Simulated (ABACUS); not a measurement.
**Run report: HfS₂, single-point calculation at one volume of an equation of state (part 1 of 3)**

- system: HfS₂ (3 atoms in the cell)
- method: Kohn-Sham DFT of a periodic cell, PBE, spin-orbit coupling, PseudoDojo NC FR 0.4 PBE stringent, no spin polarisation (ABACUS 3.10.1)

The structure derives from a Materials Project entry. It belongs to a series of runs on one base structure; here: volume scaled by 1.02.

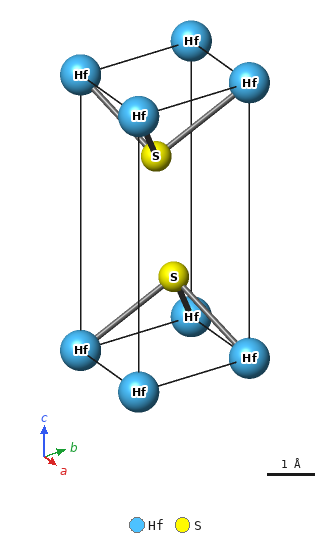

Figure 1. The structure (ball-and-stick view of the cell of the calculation, seen slightly off an axis). Near neighbours in the crystal (not all of them lie inside the picture): Hf has 6 S at 2.56 Å; S has 3 Hf at 2.56 Å.

### Results in brief

- outcome: converged
- space group (tolerance 0.01 Å): P-3m1 (164)
- electrons treated: 38
- free energy: −8331.8693 eV
- Fermi energy: 8.573 eV
- gap on the k-point mesh: 1.17 eV
- pressure: 0.35 GPa
- largest force (length of the vector): 0.136 eV/Å
- hardware: 4 threads of Intel Xeon @ 2.50GHz (Skylake/Cascade Lake), 16 GiB of memory available, shared host

### Notes

Points of doubt noted for this run: home made orbitals.

### The input
```
INPUT_PARAMETERS
suffix              HfS2
calculation         scf
basis_type          lcao
pseudo_dir          ./
orbital_dir         ./
symmetry            0
dft_functional      pbe
ecutwfc             132
pseudo_rcut         10
nspin               4
nbands              46
ks_solver           genelpa
smearing_method     fd
smearing_sigma      0.00367493
scf_thr             1e-07
scf_nmax            100
mixing_type         broyden
mixing_beta         0.4
cal_force           1
cal_stress          1
noncolin            0
lspinorb            1
out_mul             1
```

### File STRU
```
ATOMIC_SPECIES
Hf 178.4900 Hf.upf
S 32.0600 S.upf

NUMERICAL_ORBITAL
Hf_confined-atom_8au_3s2p2d2f.orb
S_confined-atom_7au_2s2p1d.orb

LATTICE_CONSTANT
1.8897261246

LATTICE_VECTORS
3.6637686188 0.0000000000 0.0000000000
-1.8318843094 3.1729166974 0.0000000000
0.0000000000 0.0000000000 6.0956667015

ATOMIC_POSITIONS
Cartesian

Hf
0.0
1
0.0000000000 0.0000000000 0.0000000000 1 1 1

S
0.0
2
-0.0000000002 2.1152777984 1.4388696288 1 1 1
1.8318843096 1.0576388990 4.6567970727 1 1 1
```

### File KPT
```
K_POINTS
0
Gamma
5 5 3 0 0 0
```

Command:
```bash
OMP_NUM_THREADS=1 mpirun -np 4 abacus > log
```

### Log
```
ABACUS v3.10.1

               Atomic-orbital Based Ab-initio Computation at UStc

 ------------------------------------------------------------------------------------

 READING GENERAL INFORMATION
                           global_out_dir = OUT.HfS2/
                           global_in_card = INPUT
                               pseudo_dir = ./
                              orbital_dir = ./
                                    DSIZE = 4
                                    GSIZE = 1

 READING UNITCELL INFORMATION
                                    ntype = 2
                  lattice constant (Bohr) = 1.88973
              lattice constant (Angstrom) = 1

 READING ATOM TYPE 1
                               atom label = Hf
                      L=0, number of zeta = 3
                      L=1, number of zeta = 2
                      L=2, number of zeta = 2
                      L=3, number of zeta = 2
             number of atom for this type = 1
               magnetization of element 1 = [ 0, 0, 0 ]

 READING ATOM TYPE 2
                               atom label = S
                      L=0, number of zeta = 2
                      L=1, number of zeta = 2
                      L=2, number of zeta = 1
             number of atom for this type = 2
               magnetization of element 2 = [ 0, 0, 0 ]

                        TOTAL ATOM NUMBER = 3
CARTESIAN COORDINATES ( UNIT =       1.889726124600 Bohr ).
    atom                   x                   y                   z     mag                  vx                  vy                  vz
tauc_Hf1            0.0000000000        0.0000000000        0.0000000000  0.0000        0.0000000000        0.0000000000        0.0000000000
tauc_S1           -0.0000000002        2.1152777984        1.4388696288  0.0000        0.0000000000        0.0000000000        0.0000000000
tauc_S2            1.8318843096        1.0576388990        4.6567970727  0.0000        0.0000000000        0.0000000000        0.0000000000

                          Volume (Bohr^3) = 478.194
                             Volume (A^3) = 70.861

 Lattice vectors: (Cartesian coordinate: in unit of a_0)
             +3.66377                  +0                  +0
             -1.83188            +3.17292                  +0
                   +0                  +0            +6.09567
 Reciprocal vectors: (Cartesian coordinate: in unit of 2 pi/a_0)
            +0.272943           +0.157584                  -0
                   -0           +0.315167                  -0
                   +0                  -0           +0.164051
 The esolver type has been set to : ksdft_lcao

                PAO radial cut off (Bohr) = 10

 Read in pseudopotential file is Hf.upf
                     pseudopotential type = NC
          exchange-correlation functional = PBE
                 nonlocal core correction = 1
                        valence electrons = 26
                                     lmax = 3
                           number of zeta = 8
                     number of projectors = 14
                           L of projector = 0
                           L of projector = 0
                           L of projector = 1
                           L of projector = 1
                           L of projector = 1
                           L of projector = 1
                           L of projector = 2
                           L of projector = 2
                           L of projector = 2
                           L of projector = 2
                           L of projector = 3
                           L of projector = 3
                           L of projector = 3
                           L of projector = 3
                PAO radial cut off (Bohr) = 10

 Read in pseudopotential file is S.upf
                     pseudopotential type = NC
          exchange-correlation functional = PBE
                 nonlocal core correction = 1
                        valence electrons = 6
                                     lmax = 2
                           number of zeta = 3
                     number of projectors = 10
                           L of projector = 0
                           L of projector = 0
                           L of projector = 1
                           L of projector = 1
                           L of projector = 1
                           L of projector = 1
                           L of projector = 2
                           L of projector = 2
                           L of projector = 2
                           L of projector = 2
     initial pseudo atomic orbital number = 50

 SETUP THE ELECTRONS NUMBER
            electron number of element Hf = 26
      total electron number of element Hf = 26
             electron number of element S = 6
       total electron number of element S = 12
            AUTOSET number of electrons:  = 38
                           occupied bands = 38
                                   NLOCAL = 118
                                   NBANDS = 46
                                   NBANDS = 46
                                   NLOCAL = 118

%%%%%%%%%%%%%%%%%%%%%%%%%%%%%%%%%%%%%%%%%%%%%%%%%%%%%%%%%%%%%%%%%%%%%%%%%%%%%%%%%%%%%%%%%%%%%%%%%%%%%%%%%%
 Warning: the number of valence electrons in pseudopotential > 4 for Hf: [Xe] 4f14 5d2 6s2
 Pseudopotentials with additional electrons can yield (more) accurate outcomes, but may be less efficient.
 If you're confident that your chosen pseudopotential is appropriate, you can safely ignore this warning.
%%%%%%%%%%%%%%%%%%%%%%%%%%%%%%%%%%%%%%%%%%%%%%%%%%%%%%%%%%%%%%%%%%%%%%%%%%%%%%%%%%%%%%%%%%%%%%%%%%%%%%%%%%

 SETUP THE PLANE WAVE BASIS
 energy cutoff for charge/potential (unit:Ry) = 528
            fft grid for charge/potential = [ 54, 54, 90 ]
                        fft grid division = [ 3, 3, 3 ]
        big fft grid for charge/potential = [ 18, 18, 30 ]
                                     nbxx = 2592
                                     nrxx = 69984

 SETUP PLANE WAVES FOR CHARGE/POTENTIAL
                    number of plane waves = 97927
                         number of sticks = 1735

 PARALLEL PW FOR CHARGE/POTENTIAL
     PROC   COLUMNS(POT)             PW
        1            434          24486
        2            433          24477
        3            434          24482
        4            434          24482
 --------------- sum -------------------
        4           1735          97927
                            number of |g| = 3949
                                  max |g| = 47.7565
                                  min |g| = 0.0993305

----------- Double Check Mixing Parameters Begin ------------
mixing_type: broyden
mixing_beta: 0.4
mixing_gg0: 1
mixing_gg0_min: 0.1
mixing_beta_mag: 1.6
mixing_gg0_mag: 0
mixing_ndim: 8
----------- Double Check Mixing Parameters End ------------

 SETUP K-POINTS
                                    nspin = 4
                   Input type of k points = Monkhorst-Pack(Gamma)
                                   nkstot = 75
K-POINTS DIRECT COORDINATES
 KPOINTS    DIRECT_X    DIRECT_Y    DIRECT_Z  WEIGHT
       1  0.00000000  0.00000000  0.00000000  0.0133
       2  0.20000000  0.00000000  0.00000000  0.0133
       3  0.40000000  0.00000000  0.00000000  0.0133
       4  0.60000000  0.00000000  0.00000000  0.0133
       5  0.80000000  0.00000000  0.00000000  0.0133
       6  0.00000000  0.20000000  0.00000000  0.0133
       7  0.20000000  0.20000000  0.00000000  0.0133
       8  0.40000000  0.20000000  0.00000000  0.0133
       9  0.60000000  0.20000000  0.00000000  0.0133
      10  0.80000000  0.20000000  0.00000000  0.0133
      11  0.00000000  0.40000000  0.00000000  0.0133
      12  0.20000000  0.40000000  0.00000000  0.0133
      13  0.40000000  0.40000000  0.00000000  0.0133
      14  0.60000000  0.40000000  0.00000000  0.0133
      15  0.80000000  0.40000000  0.00000000  0.0133
      16  0.00000000  0.60000000  0.00000000  0.0133
      17  0.20000000  0.60000000  0.00000000  0.0133
      18  0.40000000  0.60000000  0.00000000  0.0133
      19  0.60000000  0.60000000  0.00000000  0.0133
      20  0.80000000  0.60000000  0.00000000  0.0133
      21  0.00000000  0.80000000  0.00000000  0.0133
      22  0.20000000  0.80000000  0.00000000  0.0133
      23  0.40000000  0.80000000  0.00000000  0.0133
      24  0.60000000  0.80000000  0.00000000  0.0133
      25  0.80000000  0.80000000  0.00000000  0.0133
      26  0.00000000  0.00000000  0.33333333  0.0133
      27  0.20000000  0.00000000  0.33333333  0.0133
      28  0.40000000  0.00000000  0.33333333  0.0133
      29  0.60000000  0.00000000  0.33333333  0.0133
      30  0.80000000  0.00000000  0.33333333  0.0133
[... 45 further k points ...]

           k-point number in this process = 75
       minimum distributed K point number = 75

[... K-POINTS CARTESIAN COORDINATES: 75 rows ...]

[... K-POINTS DIRECT COORDINATES: 75 rows ...]

 SETUP PLANE WAVES FOR WAVE FUNCTIONS
     energy cutoff for wavefunc (unit:Ry) = 132
              fft grid for wave functions = [ 54, 54, 90 ]
                    number of plane waves = 17669
                         number of sticks = 559

 PARALLEL PW FOR WAVE FUNCTIONS
     PROC   COLUMNS(POT)             PW
        1            140           4420
        2            139           4413
        3            140           4418
        4            140           4418
 --------------- sum -------------------
        4            559          17669

 SET NONLOCAL PSEUDOPOTENTIAL PROJECTORS
 SET NONLOCAL PSEUDOPOTENTIAL PROJECTORS
 max number of nonlocal projetors among all species is 14

 -------------------------------------------
 SELF-CONSISTENT
 -------------------------------------------

 SETUP SEARCHING RADIUS FOR PROGRAM TO SEARCH ADJACENT ATOMS
                  longest orb rcut (Bohr) = 8
   longest nonlocal projector rcut (Bohr) = 1.66
                     search radius (Bohr) = 19.3
              searching radius is (Bohr)) = 19.3
         searching radius unit is (Bohr)) = 1.89
                         PeriodicBoundary = 1
                        Radius(unit:lat0) = 10.2
                                   glayer = [ 5, 5, 3 ]
                             glayer_minus = [ 4, 4, 2 ]

Find the coordinate range of the input atom(unit:lat0).
                                  min_tau = [ -22, -12.7, -12.2 ]
                                  max_tau = [ 23.8, 14.8, 16.8 ]
                                BoxNumber = [ 9, 9, 5 ]

 SETUP EXTENDED REAL SPACE GRID FOR GRID INTEGRATION
                          real space grid = [ 54, 54, 90 ]
                 big cell numbers in grid = [ 18, 18, 30 ]
             meshcell numbers in big cell = [ 3, 3, 3 ]
                        extended fft grid = [ 25, 25, 21 ]
                dimension of extened grid = [ 69, 69, 73 ]
                            UnitCellTotal = 75
              Atom number in sub-FFT-grid = 3
    Local orbitals number in sub-FFT-grid = 118
                                ParaV.nnr = 116784
                                 init_chg = atomic

 LCAO ALGORITHM --------------- ION=   1  ELEC=   1--------------------------------
total magnetism (Bohr mag/cell)	3.49621e-16	-6.02441e-16	2.53781e-15
       absolute magnetism (Bohr mag/cell) = 4.9531e-15

 Density error is 0.0653313143575
----------------------------------------------------------
     Energy           Rydberg                 eV
----------------------------------------------------------
 E_KohnSham     -612.3504895756      -8331.4558313171
 E_Harris       -621.2564827897      -8452.6280853785
 E_Fermi        0.6034539965         8.2104128334
----------------------------------------------------------

 LCAO ALGORITHM --------------- ION=   1  ELEC=   2--------------------------------
total magnetism (Bohr mag/cell)	-9.12232e-17	4.99717e-16	1.83339e-15
       absolute magnetism (Bohr mag/cell) = 4.66766e-15

 Density error is 0.0272646855398
----------------------------------------------------------
     Energy           Rydberg                 eV
----------------------------------------------------------
 E_KohnSham     -612.3786213571      -8331.8385838411
 E_Harris       -612.3134863580      -8330.9523767137
 E_Fermi        0.6202441857         8.4388550766
----------------------------------------------------------

 LCAO ALGORITHM --------------- ION=   1  ELEC=   3--------------------------------
total magnetism (Bohr mag/cell)	-4.48567e-16	-2.1191e-16	4.42204e-16
       absolute magnetism (Bohr mag/cell) = 4.40287e-15

 Density error is 0.0122861113564
----------------------------------------------------------
     Energy           Rydberg                 eV
----------------------------------------------------------
 E_KohnSham     -612.3807905876      -8331.8680977357
 E_Harris       -612.2029866346      -8329.4489508480
 E_Fermi        0.6262381109         8.5204066124
----------------------------------------------------------

 LCAO ALGORITHM --------------- ION=   1  ELEC=   4--------------------------------
total magnetism (Bohr mag/cell)	-1.80156e-16	3.47959e-16	1.68377e-15
       absolute magnetism (Bohr mag/cell) = 5.0644e-15

 Density error is 0.00285093949039
----------------------------------------------------------
     Energy           Rydberg                 eV
----------------------------------------------------------
 E_KohnSham     -612.3808311415      -8331.8686495007
 E_Harris       -612.3543075351      -8331.5077773210
 E_Fermi        0.6295516162         8.5654891655
----------------------------------------------------------

 LCAO ALGORITHM --------------- ION=   1  ELEC=   5--------------------------------
total magnetism (Bohr mag/cell)	-4.67276e-16	-6.93515e-17	1.39494e-15
       absolute magnetism (Bohr mag/cell) = 4.59833e-15

 Density error is 0.000423801141896
----------------------------------------------------------
     Energy           Rydberg                 eV
----------------------------------------------------------
 E_KohnSham     -612.3808763991      -8331.8692652620
 E_Harris       -612.3384136346      -8331.2915297116
 E_Fermi        0.6297852733         8.5686682336
----------------------------------------------------------

 LCAO ALGORITHM --------------- ION=   1  ELEC=   6--------------------------------
total magnetism (Bohr mag/cell)	1.76366e-17	1.89085e-16	9.67574e-16
       absolute magnetism (Bohr mag/cell) = 4.80684e-15

 Density error is 0.000159472136368
----------------------------------------------------------
     Energy           Rydberg                 eV
----------------------------------------------------------
 E_KohnSham     -612.3808772912      -8331.8692773985
 E_Harris       -612.3938535733      -8332.0458287746
 E_Fermi        0.6300166285         8.5718159830
----------------------------------------------------------

 LCAO ALGORITHM --------------- ION=   1  ELEC=   7--------------------------------
total magnetism (Bohr mag/cell)	2.55161e-17	4.41823e-16	2.0839e-16
       absolute magnetism (Bohr mag/cell) = 5.04582e-15

 Density error is 8.52313947093e-05
----------------------------------------------------------
     Energy           Rydberg                 eV
----------------------------------------------------------
 E_KohnSham     -612.3808774734      -8331.8692798778
 E_Harris       -612.3634029084      -8331.6315262245
 E_Fermi        0.6301069441         8.5730447893
----------------------------------------------------------

 LCAO ALGORITHM --------------- ION=   1  ELEC=   8--------------------------------
total magnetism (Bohr mag/cell)	2.76494e-16	-1.96999e-16	1.0186e-15
       absolute magnetism (Bohr mag/cell) = 4.43243e-15

 Density error is 1.32505298073e-05
```
